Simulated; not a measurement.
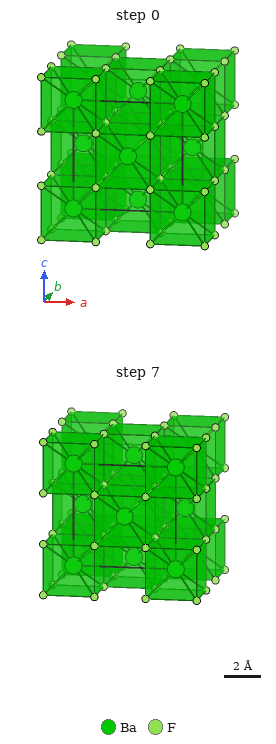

The structure of crystalline BaF$_{2}$ (set up in Fm-3m) before (top) and after (bottom) a relaxation, at one scale.

Style: polyhedral. Shown: the conventional cell (4 times the calculation's cell), slightly off an axis. Lengths and directions refer to the drawn axes.

Case: relaxed at 16 GPa.

The calculation used DFT PBE, scalar-relativistic, plane waves, PAW. (plane-wave cutoff 420 eV; k-point mesh 6 × 6 × 6; occupations fixed; target pressure 16 GPa; no spin polarisation; cell and atoms relaxed; force threshold 0.001 eV/Å; at most 60 steps)

> What changed between the two?

Over 5 accepted moves (7 points after the start) the energy rises by 146 meV per atom. With the target pressure of 16 GPa, the enthalpy E + pV changes by −204 meV per atom. All forces vanish by symmetry, so only the cell relaxes. The pressure goes from 0.00 to 16.00 GPa. At 2 points the geometry stayed and the basis and grid were re-selected for the new cell (energy shift of 2.8 meV per atom at most each time). The atoms keep their places relative to the cell (all moves are under 0.005 Å). The drawn cell changes as follows: a = b = c 6.246 → 5.865 Å (−6.1 %); the volume changes by −17.2 %. Some distances before and after: Ba–F 2.705 → 2.539 Å. The space group stays Fm-3m (No. 225).

The PBE cell relaxation behind this (3 atoms in its input) needed 18 s on one thread of Arm Neoverse N1, with a peak memory of 0.34 GiB. The command was `dft run input.yaml --threads 1 --pin off --max-ram 1228MiB --backend cpu --events-out ev --progress --plain --runs-dir out`. The host was shared, and the program was a development build.
